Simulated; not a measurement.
System: Ti₃C₂, space group P6_3/mmc (No. 194).

Starting cell:
```xyz
10
Lattice="3.0724 0.0000 0.0000 -1.5362 2.6608 0.0000 0.0000 0.0000 15.1528" Properties=species:S:1:pos:R:3 pbc="T T T"
Ti    0.0000    1.7739   12.7956
Ti    1.5362    0.8869    5.2192
Ti    1.5362    0.8869    2.3572
Ti    0.0000    1.7739    9.9336
Ti    0.0000    0.0000    0.0000
Ti    0.0000    0.0000    7.5764
C     1.5362    0.8869   13.8553
C     0.0000    1.7739    6.2789
C     1.5362    0.8869    8.8739
C     0.0000    1.7739    1.2975
```

One of the inputs:
```
crystal:
  lattice:
    - [3.0724398704, 0.0, 0.0]
    - [-1.5362199352, 2.6608109793, 0.0]
    - [0.9091667508, 0.0, 15.1527791794]
  atoms:
    - { symbol: Ti, position: [0.36995122, 0.6666525956, 0.8442215214] }
    - { symbol: Ti, position: [0.7032986244, 0.3333474044, 0.3442215214] }
    - { symbol: Ti, position: [0.63004878, 0.3333474044, 0.1557784786] }
    - { symbol: Ti, position: [0.2967013756, 0.6666525956, 0.6557784786] }
    - { symbol: Ti, position: [0.0, 0.0, 0.0] }
    - { symbol: Ti, position: [0.0, 0.0, 0.5] }
    - { symbol: C, position: [0.6862670476, 0.3334790574, 0.9142749025] }
    - { symbol: C, position: [0.3527879902, 0.6665209426, 0.4142749025] }
    - { symbol: C, position: [0.6472120098, 0.3334790574, 0.5857250975] }
    - { symbol: C, position: [0.3137329524, 0.6665209426, 0.0857250975] }
basis:
  ecutwfc: 420
kpoints:
  mp_grid: { grid: [12, 12, 4] }
hamiltonian:
  xc: pbe
scf:
  occupations: { method: gaussian, width: 0.1 }
output:
  forces: true
  stress: true
  eigenvalues: true
relax:
  adjacent_minimum: "off"
  f_tol: 0.008
  max_steps: 40
```

Command:
```bash
dft run input.yaml --threads 2 --pin off --max-ram 5120MiB --backend cpu --events-out ev --progress --plain --runs-dir out
```

Computed with an electronic-structure code: energy, stress and cell of a relaxed crystal along a series of strains, atoms and what the cell freedom names relaxed within the symmetry; stress is positive in compression; plane waves with PAW datasets, Γ-centred k mesh; energies extrapolated to zero smearing. Level: PBE, no spin polarisation.

- wave cutoff: 420 eV
- k mesh: 12×12×4
- occupations: Gaussian
- smearing width: 0.1 eV
- strain kind: shear ca
- cell freedom: cell held, c moved along a by strain times its height

What does the calculation give for the energy change and stress xx against strain? The strain takes the values 0, 2, 4, 6, 8, 12 %.

The energy change falls from 0.00 meV/atom at strain 0 % to −13.32 meV/atom at 12 %. The stress xx rises from 0.02 GPa at strain 0 % to 1.73 GPa at 12 %. The solid is metallic at every point.

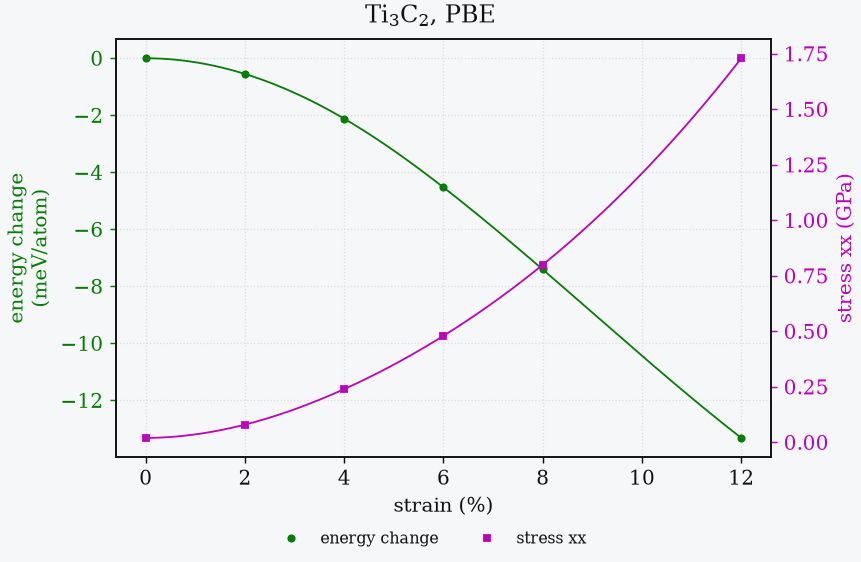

Limits of the calculation: given cell is unstable to this strain.

Wall time of the runs with 10 atoms in the input: PBE single point, 21 s; PBE relaxation (5 runs), 5 to 6.2 min each. They ran on 2 threads of Intel Xeon at 2.5 GHz (Skylake/Cascade Lake). Each time covers all that its run computed. The hosts were shared, and the program was a development build.
